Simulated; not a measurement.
**Geometry relaxation, with input and output: NbIn16Ga15As32 (part 3 of 3)**

The same run, continued: NbIn16Ga15As32 (defect cell, 64 atoms in the cell); DFT PBE, scalar-relativistic, plane waves, PAW, spin-polarised; cutoff 420 eV, 2×1×1 k-mesh, Gaussian smearing of 0.05 eV, collinear spins. The structure derives from a Materials Project entry.

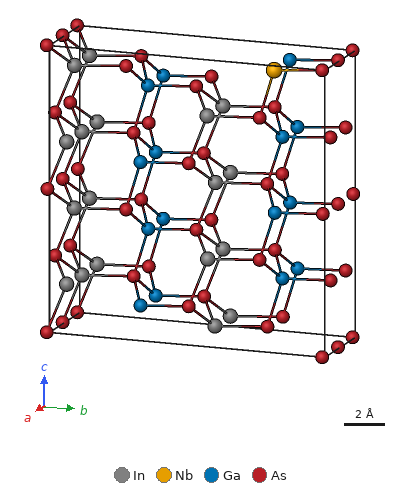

The geometry at step 3 of the log (ball-and-stick view of the cell of the calculation, seen slightly off an axis).

## Trajectory as extended XYZ, continued
```
64
Lattice="4.2288 7.3245 0.0000 0.0000 -2.4415 -13.8010 -12.6865 7.3245 -0.0000" Properties=species:S:1:pos:R:3:forces:R:3 step=2 energy=-306274.10402
In   -8.4311   12.1386   -0.9170   -0.0978   0.0464   0.1411
In  -10.5043    8.5569   -0.9165   -0.0660   0.0403   0.1172
In   -6.3293    8.5404   -0.8955   -0.0481   0.0106   0.1149
In   -8.4313    7.3198   -7.7523   -0.0421   0.0665   0.0630
In   -8.4359    4.8716   -0.9032   -0.0368   0.0353   0.1333
In   -6.3209   10.9844   -7.7029   -0.0612  -0.0020  -0.2112
In   -4.2504    4.8875   -0.8999    0.0855  -0.0061   0.1234
In   -6.3322    3.6692   -7.7469   -0.0065  -0.0188   0.0667
In   -2.1337    8.5648   -0.9019    0.0478  -0.0769   0.0818
In   -4.2258    7.3151   -7.7638   -0.0293   0.0349   0.0571
In   -2.1678    1.2544   -0.9126    0.0460  -0.0589   0.1144
In   -0.0176    7.3333   -7.7604    0.0167   0.0093   0.0832
In   -0.0103    4.8838   -0.9130    0.0096   0.0025   0.1158
In   -2.1320    3.6748   -7.7612    0.0255  -0.0446   0.0189
In    2.1170    3.6685   -7.7222   -0.0126  -0.0260  -0.1941
In    0.0052   -0.0105   -7.7297    0.0012  -0.0106  -0.2563
Nb   -8.4211   12.1691  -11.2414   -0.0282   0.1038   0.4377
Ga  -10.5285    8.5245  -11.2219   -0.1446   0.0731   0.0446
Ga   -6.3079    8.4778  -11.2221    0.0286   0.1146   0.0564
Ga   -8.4450    9.7656   -4.2650   -0.0135   0.0000  -0.0816
Ga   -8.3764    4.8998  -11.2150   -0.0858  -0.0698   0.0404
Ga  -10.5537    6.0891   -4.2837   -0.0153   0.0262  -0.0603
Ga   -4.2445    4.8937  -11.2253    0.0807  -0.0483   0.0418
Ga   -6.3349    6.0983   -4.2814    0.0265   0.0106  -0.0553
Ga   -2.1175    8.5509  -11.2186    0.0215  -0.0033  -0.0016
Ga   -4.2254    9.7664   -4.2795    0.0153  -0.0342  -0.0788
Ga   -2.1965    1.2580  -11.2288    0.1949  -0.0286   0.0055
Ga   -4.2316    2.4467   -4.2793    0.0191  -0.0202  -0.0577
Ga   -0.0720    4.9383  -11.2344    0.0813  -0.1218  -0.0221
Ga   -2.1175    6.1014   -4.2980    0.0075   0.0019  -0.0452
Ga    2.1076    6.0960   -4.2977   -0.0163   0.0145  -0.0595
Ga    0.0020    2.4424   -4.2946   -0.0185  -0.0059  -0.0886
As   -8.4576   12.2085  -13.6940   -0.0470   0.0212  -0.2130
As  -10.5905    8.5535  -13.7017    0.0995  -0.0302  -0.1112
As   -6.3162    8.5428  -13.6955   -0.0063  -0.0638  -0.0721
As   -8.4591    9.7691   -6.7531    0.0409  -0.0196  -0.1146
As   -8.4406    4.8632  -13.6903    0.0516   0.0409  -0.0761
As  -10.5586    6.1142   -6.7662    0.0131  -0.0130  -0.0799
As   -4.2285    4.8814  -13.6977   -0.0039   0.0001  -0.0324
As   -6.3356    6.1042   -6.7593    0.0080   0.0008  -0.0749
As   -2.1159    8.5467  -13.6922    0.0117  -0.0008  -0.0127
As   -4.2075    9.7530   -6.7644   -0.0064  -0.0010  -0.0616
As   -2.1232    1.2367  -13.7040   -0.0594   0.0230  -0.0436
As   -4.2293    2.4390   -6.7584   -0.0051   0.0235  -0.0749
As   -0.0232    4.8803  -13.7132   -0.0120   0.0376  -0.0253
As   -2.1214    6.1080   -6.7767    0.0134  -0.0155  -0.0270
As    2.0957    6.1193   -6.7831    0.0202  -0.0196  -0.0123
As   -0.0209    2.4399   -6.7897    0.0306   0.0204  -0.0083
As   -8.4629   12.2196   -3.5665    0.0425  -0.0489   0.0141
As  -10.5829    8.5359   -3.5729    0.0522  -0.0068   0.0665
As   -6.3394    8.5409   -3.5486   -0.0042   0.0103  -0.0120
As   -8.4312    7.3200  -10.4235    0.0138  -0.0260  -0.0464
As   -8.4493    4.8782   -3.5511   -0.0172   0.0020  -0.0094
As   -6.2831   10.9565  -10.4689   -0.1165   0.0589   0.1724
As   -4.2249    4.8815   -3.5498   -0.0400   0.0124  -0.0202
As   -6.3154    3.6435  -10.4154   -0.0462   0.0788  -0.0722
As   -2.1151    8.5402   -3.5612   -0.0242   0.0291   0.0498
As   -4.1969    7.3117  -10.4320   -0.1026  -0.0061  -0.0573
As   -2.1086    1.2114   -3.5739   -0.0145   0.0150   0.0903
As   -0.0289    7.3408  -10.4230   -0.0197   0.0130  -0.0782
As   -0.0098    4.8790   -3.5694    0.0196  -0.0052   0.0598
As   -2.1344    3.6764  -10.4363   -0.0726   0.0309  -0.0426
As    2.0793    3.6983  -10.4802    0.1828   0.0437   0.1245
As   -0.0376    0.0018  -10.4949    0.0129  -0.2189   0.1561
64
Lattice="4.2288 7.3245 0.0000 0.0000 -2.4415 -13.8010 -12.6865 7.3245 -0.0000" Properties=species:S:1:pos:R:3:forces:R:3 step=3 energy=-306274.17289
In   -8.4459   12.1667   -0.8937    0.0033  -0.0241  -0.0047
In  -10.5313    8.5584   -0.8915    0.0196   0.0065  -0.0049
In   -6.3370    8.5437   -0.8876   -0.0016   0.0020   0.0029
In   -8.4413    7.3260   -7.7632    0.0017   0.0023   0.0060
In   -8.4452    4.8776   -0.8879   -0.0008   0.0001   0.0114
In   -6.3310   10.9879   -7.7355   -0.0002   0.0016   0.0294
In   -4.2374    4.8848   -0.8870   -0.0006   0.0028   0.0072
In   -6.3353    3.6666   -7.7579   -0.0012  -0.0016   0.0077
In   -2.1235    8.5526   -0.8870   -0.0049  -0.0004   0.0028
In   -4.2256    7.3176   -7.7703    0.0004   0.0016   0.0069
In   -2.1513    1.2423   -0.8844   -0.0209   0.0083  -0.0031
In   -0.0080    7.3290   -7.7618   -0.0002  -0.0001   0.0132
In   -0.0051    4.8819   -0.8889    0.0025  -0.0055   0.0025
In   -2.1193    3.6652   -7.7654    0.0079  -0.0040   0.0067
In    2.1169    3.6650   -7.7443   -0.0081  -0.0014   0.0101
In    0.0048   -0.0120   -7.7538    0.0007  -0.0042   0.0176
Nb   -8.4222   12.1814  -11.1838    0.0138  -0.0122  -0.0216
Ga  -10.5493    8.5347  -11.2120    0.0074   0.0015   0.0135
Ga   -6.3214    8.5019  -11.2204    0.0145  -0.0180   0.0041
Ga   -8.4467    9.7657   -4.2913    0.0141  -0.0047   0.0038
Ga   -8.4056    4.8967  -11.2159    0.0161  -0.0004   0.0042
Ga  -10.5571    6.0941   -4.3018    0.0112  -0.0008   0.0008
Ga   -4.2392    4.8896  -11.2246    0.0078  -0.0041  -0.0016
Ga   -6.3368    6.1003   -4.3024    0.0087  -0.0024  -0.0070
Ga   -2.1170    8.5491  -11.2210    0.0071   0.0001  -0.0119
Ga   -4.2252    9.7658   -4.3019    0.0083  -0.0043  -0.0069
Ga   -2.1643    1.2454  -11.2205    0.0393  -0.0082   0.0030
Ga   -4.2284    2.4437   -4.2939   -0.0013   0.0024  -0.0032
Ga   -0.0479    4.9174  -11.2250    0.0025  -0.0073  -0.0063
Ga   -2.1134    6.1003   -4.3054    0.0028   0.0008  -0.0078
Ga    2.1122    6.0967   -4.3019   -0.0004  -0.0001  -0.0056
Ga    0.0041    2.4388   -4.3004    0.0005   0.0001  -0.0031
As   -8.4639   12.2130  -13.6610   -0.0009   0.0062   0.0402
As  -10.5831    8.5532  -13.6942   -0.0012   0.0029  -0.0172
As   -6.3301    8.5449  -13.6977   -0.0004   0.0067  -0.0035
As   -8.4568    9.7707   -6.7818   -0.0007   0.0016  -0.0085
As   -8.4487    4.8739  -13.6939   -0.0073  -0.0043  -0.0014
As  -10.5622    6.1113   -6.7881   -0.0031   0.0011  -0.0073
As   -4.2308    4.8822  -13.6992    0.0010   0.0006   0.0015
As   -6.3399    6.1059   -6.7834   -0.0011  -0.0004  -0.0016
As   -2.1140    8.5453  -13.6967    0.0008  -0.0009   0.0044
As   -4.2177    9.7586   -6.7889    0.0028  -0.0034  -0.0010
As   -2.1188    1.2313  -13.6964   -0.0021   0.0004   0.0009
As   -4.2274    2.4408   -6.7767   -0.0004  -0.0012  -0.0085
As   -0.0141    4.8782  -13.7024    0.0059   0.0009   0.0048
As   -2.1173    6.1032   -6.7875    0.0025   0.0005  -0.0055
As    2.1061    6.1109   -6.7899   -0.0027   0.0028   0.0042
As   -0.0083    2.4338   -6.7963   -0.0034   0.0035  -0.0014
As   -8.4572   12.2140   -3.5578   -0.0043   0.0023   0.0065
As  -10.5761    8.5369   -3.5583   -0.0090  -0.0018   0.0123
As   -6.3407    8.5433   -3.5537   -0.0080   0.0041   0.0010
As   -8.4432    7.3236  -10.4358    0.0002  -0.0061  -0.0089
As   -8.4525    4.8793   -3.5520   -0.0101   0.0031  -0.0021
As   -6.3010   10.9652  -10.4403    0.0075   0.0029  -0.0260
As   -4.2278    4.8819   -3.5511   -0.0056   0.0002   0.0004
As   -6.3289    3.6532  -10.4322   -0.0091   0.0127  -0.0071
As   -2.1156    8.5426   -3.5550   -0.0037   0.0021   0.0069
As   -4.2133    7.3166  -10.4440   -0.0201  -0.0018  -0.0077
As   -2.1081    1.2123   -3.5532    0.0057  -0.0036   0.0141
As   -0.0182    7.3353  -10.4345   -0.0086   0.0024  -0.0107
As   -0.0042    4.8768   -3.5542    0.0014  -0.0010   0.0065
As   -2.1294    3.6715  -10.4415   -0.0099   0.0043  -0.0077
As    2.1038    3.6956  -10.4544   -0.0226  -0.0002  -0.0128
As   -0.0239   -0.0142  -10.4583   -0.0436   0.0372  -0.0318
64
Lattice="4.2288 7.3245 0.0000 0.0000 -2.4415 -13.8010 -12.6865 7.3245 -0.0000" Properties=species:S:1:pos:R:3:forces:R:3 step=4 energy=-306274.17290
In   -8.4459   12.1667   -0.8937    0.0033  -0.0243  -0.0048
In  -10.5313    8.5584   -0.8915    0.0198   0.0067  -0.0051
In   -6.3370    8.5437   -0.8876   -0.0015   0.0020   0.0028
In   -8.4413    7.3260   -7.7632    0.0016   0.0023   0.0060
In   -8.4452    4.8776   -0.8879   -0.0008   0.0001   0.0114
In   -6.3310   10.9879   -7.7355   -0.0003   0.0017   0.0296
In   -4.2374    4.8848   -0.8870   -0.0006   0.0028   0.0072
In   -6.3353    3.6666   -7.7579   -0.0011  -0.0016   0.0077
In   -2.1235    8.5526   -0.8870   -0.0049  -0.0004   0.0028
In   -4.2256    7.3176   -7.7703    0.0004   0.0016   0.0070
In   -2.1513    1.2423   -0.8844   -0.0211   0.0084  -0.0032
In   -0.0080    7.3290   -7.7618   -0.0001  -0.0002   0.0132
In   -0.0051    4.8819   -0.8889    0.0025  -0.0055   0.0024
In   -2.1193    3.6652   -7.7654    0.0079  -0.0040   0.0067
In    2.1169    3.6650   -7.7443   -0.0081  -0.0013   0.0103
In    0.0048   -0.0120   -7.7538    0.0006  -0.0042   0.0177
Nb   -8.4222   12.1814  -11.1838    0.0138  -0.0121  -0.0218
Ga  -10.5493    8.5347  -11.2120    0.0075   0.0015   0.0133
Ga   -6.3214    8.5019  -11.2204    0.0144  -0.0181   0.0039
Ga   -8.4467    9.7657   -4.2913    0.0140  -0.0046   0.0039
Ga   -8.4056    4.8967  -11.2159    0.0161  -0.0003   0.0041
Ga  -10.5571    6.0941   -4.3018    0.0111  -0.0008   0.0009
Ga   -4.2392    4.8896  -11.2246    0.0078  -0.0041  -0.0017
Ga   -6.3368    6.1003   -4.3024    0.0087  -0.0024  -0.0069
Ga   -2.1170    8.5491  -11.2210    0.0072   0.0001  -0.0120
Ga   -4.2252    9.7658   -4.3019    0.0083  -0.0043  -0.0067
Ga   -2.1643    1.2454  -11.2205    0.0392  -0.0082   0.0028
Ga   -4.2284    2.4437   -4.2939   -0.0012   0.0024  -0.0030
Ga   -0.0479    4.9174  -11.2250    0.0025  -0.0073  -0.0064
Ga   -2.1134    6.1003   -4.3054    0.0029   0.0007  -0.0077
Ga    2.1122    6.0967   -4.3019   -0.0004  -0.0001  -0.0055
Ga    0.0041    2.4388   -4.3004    0.0005   0.0001  -0.0029
As   -8.4639   12.2130  -13.6610   -0.0009   0.0061   0.0420
As  -10.5831    8.5532  -13.6942   -0.0013   0.0030  -0.0169
As   -6.3301    8.5449  -13.6977   -0.0004   0.0068  -0.0034
As   -8.4568    9.7707   -6.7818   -0.0006   0.0015  -0.0086
As   -8.4487    4.8739  -13.6939   -0.0073  -0.0044  -0.0012
As  -10.5622    6.1113   -6.7881   -0.0030   0.0011  -0.0074
As   -4.2308    4.8822  -13.6992    0.0010   0.0006   0.0016
As   -6.3399    6.1059   -6.7834   -0.0011  -0.0004  -0.0016
As   -2.1140    8.5453  -13.6967    0.0008  -0.0009   0.0045
As   -4.2177    9.7586   -6.7889    0.0029  -0.0034  -0.0011
As   -2.1188    1.2313  -13.6964   -0.0021   0.0004   0.0011
As   -4.2274    2.4408   -6.7767   -0.0005  -0.0011  -0.0086
As   -0.0141    4.8782  -13.7024    0.0059   0.0008   0.0050
As   -2.1173    6.1032   -6.7875    0.0024   0.0006  -0.0056
As    2.1061    6.1109   -6.7899   -0.0027   0.0029   0.0040
As   -0.0083    2.4338   -6.7963   -0.0035   0.0035  -0.0017
As   -8.4572   12.2140   -3.5578   -0.0042   0.0023   0.0065
As  -10.5761    8.5369   -3.5583   -0.0090  -0.0019   0.0123
As   -6.3407    8.5433   -3.5537   -0.0079   0.0041   0.0009
As   -8.4432    7.3236  -10.4358    0.0003  -0.0062  -0.0089
As   -8.4525    4.8793   -3.5520   -0.0100   0.0030  -0.0021
As   -6.3010   10.9652  -10.4403    0.0068   0.0034  -0.0263
As   -4.2278    4.8819   -3.5511   -0.0057   0.0002   0.0003
As   -6.3289    3.6532  -10.4322   -0.0091   0.0126  -0.0070
As   -2.1156    8.5426   -3.5550   -0.0038   0.0022   0.0068
As   -4.2133    7.3166  -10.4440   -0.0201  -0.0018  -0.0076
As   -2.1081    1.2123   -3.5532    0.0057  -0.0036   0.0141
As   -0.0182    7.3353  -10.4345   -0.0086   0.0024  -0.0107
As   -0.0042    4.8768   -3.5542    0.0013  -0.0010   0.0065
As   -2.1294    3.6715  -10.4415   -0.0098   0.0043  -0.0076
As    2.1038    3.6956  -10.4544   -0.0218   0.0003  -0.0132
As   -0.0239   -0.0142  -10.4583   -0.0435   0.0363  -0.0322
```

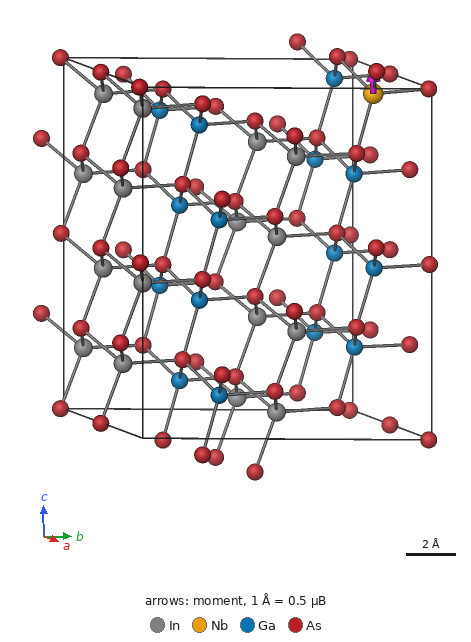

Magnetic moments of the sites as pink arrows (ball-and-stick view of the cell of the calculation, seen slightly off an axis; bonded neighbours outside the cell are drawn too); small moments hardly show. The run is collinear, so the axis drawn is arbitrary. Site moments: Nb17 (0.53 μB). They are counted near the atoms and needn't add up to the moment of the cell. Atoms are counted from 1 in the order of the input.

This output came from the following input.

## Input file
```yaml
crystal:
  lattice:
    - [4.22883, 7.324548, 0.0]
    - [0.0, -2.441516, -13.801021]
    - [-12.68649, 7.324548, -1.0e-06]
  atoms:
    - { symbol: In, position: [0.765679, 0.062715, 0.921893] }
    - { symbol: In, position: [0.265679, 0.062715, 0.921893] }
    - { symbol: In, position: [0.515678, 0.062713, 0.671893] }
    - { symbol: In, position: [0.390678, 0.562713, 0.796893] }
    - { symbol: In, position: [0.015679, 0.062715, 0.671893] }
    - { symbol: In, position: [0.890679, 0.562715, 0.796893] }
    - { symbol: In, position: [0.265678, 0.062713, 0.421893] }
    - { symbol: In, position: [0.140678, 0.562713, 0.546893] }
    - { symbol: In, position: [0.765679, 0.062715, 0.421893] }
    - { symbol: In, position: [0.640679, 0.562715, 0.546893] }
    - { symbol: In, position: [0.015678, 0.062713, 0.171893] }
    - { symbol: In, position: [0.890678, 0.562713, 0.296893] }
    - { symbol: In, position: [0.515679, 0.062715, 0.171893] }
    - { symbol: In, position: [0.390679, 0.562715, 0.296893] }
    - { symbol: In, position: [0.640678, 0.562713, 0.046893] }
    - { symbol: In, position: [0.140679, 0.562715, 0.046893] }
    - { symbol: Nb, position: [0.954791569, 0.8074219739, 0.9818564726], spin: 0.5 }
    - { symbol: Ga, position: [0.453204, 0.812815, 0.984401] }
    - { symbol: Ga, position: [0.703204, 0.812815, 0.734401] }
    - { symbol: Ga, position: [0.578204, 0.312816, 0.859401] }
    - { symbol: Ga, position: [0.203204, 0.812815, 0.734401] }
    - { symbol: Ga, position: [0.078204, 0.312816, 0.859401] }
    - { symbol: Ga, position: [0.453204, 0.812816, 0.484401] }
    - { symbol: Ga, position: [0.328204, 0.312816, 0.609401] }
    - { symbol: Ga, position: [0.953204, 0.812816, 0.484401] }
    - { symbol: Ga, position: [0.828204, 0.312816, 0.609401] }
    - { symbol: Ga, position: [0.203204, 0.812816, 0.234401] }
    - { symbol: Ga, position: [0.078204, 0.312816, 0.359401] }
    - { symbol: Ga, position: [0.703204, 0.812816, 0.234401] }
    - { symbol: Ga, position: [0.578204, 0.312816, 0.359401] }
    - { symbol: Ga, position: [0.828204, 0.312816, 0.109401] }
    - { symbol: Ga, position: [0.328204, 0.312816, 0.109401] }
    - { symbol: As, position: [0.9970651024, 0.9921156274, 0.9997414765], spin: 0.5 }
    - { symbol: As, position: [0.498218, 0.992873, 0.999406] }
    - { symbol: As, position: [0.748218, 0.992873, 0.749406] }
    - { symbol: As, position: [0.623218, 0.492873, 0.874406] }
    - { symbol: As, position: [0.248218, 0.992873, 0.749406] }
    - { symbol: As, position: [0.123218, 0.492873, 0.874406] }
    - { symbol: As, position: [0.498218, 0.992873, 0.499406] }
    - { symbol: As, position: [0.373218, 0.492873, 0.624406] }
    - { symbol: As, position: [0.998218, 0.992873, 0.499406] }
    - { symbol: As, position: [0.873218, 0.492873, 0.624406] }
    - { symbol: As, position: [0.248218, 0.992873, 0.249406] }
    - { symbol: As, position: [0.123218, 0.492873, 0.374406] }
    - { symbol: As, position: [0.748219, 0.992875, 0.249406] }
    - { symbol: As, position: [0.623219, 0.492875, 0.374406] }
    - { symbol: As, position: [0.873218, 0.492873, 0.124406] }
    - { symbol: As, position: [0.373218, 0.492873, 0.124406] }
    - { symbol: As, position: [0.814149, 0.256596, 0.93805] }
    - { symbol: As, position: [0.314149, 0.256596, 0.93805] }
    - { symbol: As, position: [0.564149, 0.256596, 0.68805] }
    - { symbol: As, position: [0.439149, 0.756596, 0.81305] }
    - { symbol: As, position: [0.064149, 0.256596, 0.68805] }
    - { symbol: As, position: [0.9376868533, 0.7542275826, 0.8121336381], spin: 0.5 }
    - { symbol: As, position: [0.314149, 0.256596, 0.43805] }
    - { symbol: As, position: [0.189149, 0.756596, 0.56305] }
    - { symbol: As, position: [0.814149, 0.256596, 0.43805] }
    - { symbol: As, position: [0.689149, 0.756596, 0.56305] }
    - { symbol: As, position: [0.064149, 0.256596, 0.18805] }
    - { symbol: As, position: [0.939149, 0.756596, 0.31305] }
    - { symbol: As, position: [0.564149, 0.256596, 0.18805] }
    - { symbol: As, position: [0.439149, 0.756596, 0.31305] }
    - { symbol: As, position: [0.6936698184, 0.7565936197, 0.0606633486], spin: 0.5 }
    - { symbol: As, position: [0.1860566778, 0.7548491621, 0.0589306409], spin: 0.5 }
magnetization:
  spin_polarized: true
basis:
  ecutwfc: 420
  fft_grid_basis: typed
kpoints:
  mp_grid: { grid: [2, 1, 1] }
hamiltonian:
  xc: pbe
  pseudopotentials: { kind: paw }
scf:
  occupations: { method: gaussian, width: 0.05 }
output:
  forces: true
  stress: false
  eigenvalues: false
  bader: false
  write_density: false
  volumetric_format: npy
  populations: true
relax:
  adjacent_minimum: "off"
  max_steps: 30
  f_tol: 0.05
```

Run as:
```bash
dft run input.yaml --threads 8 --pin off --max-ram 16384MiB --backend cpu --events-out ev --progress --plain --runs-dir out
```

## Key numbers

```json
{"quantity": "outcome", "value": "converged"}
{"quantity": "electrons treated", "value": "896"}
{"quantity": "free energy", "value": "−306274.1729 eV"}
{"quantity": "Fermi energy", "value": "7.556 eV"}
{"quantity": "net moment of the cell", "value": "1.00 μB"}
{"quantity": "integrated absolute moment", "value": "1.29 μB"}
{"quantity": "final volume", "value": "1709.91 Å³"}
{"quantity": "largest force (length of the vector) at the end", "value": "0.065 eV/Å"}
{"quantity": "hardware", "value": "8 threads of Arm Neoverse V1, 24 GiB of memory available, shared host"}
{"quantity": "wall time", "value": "6 min (CPU time 46 min)"}
{"quantity": "peak memory", "value": "11 GiB"}
```
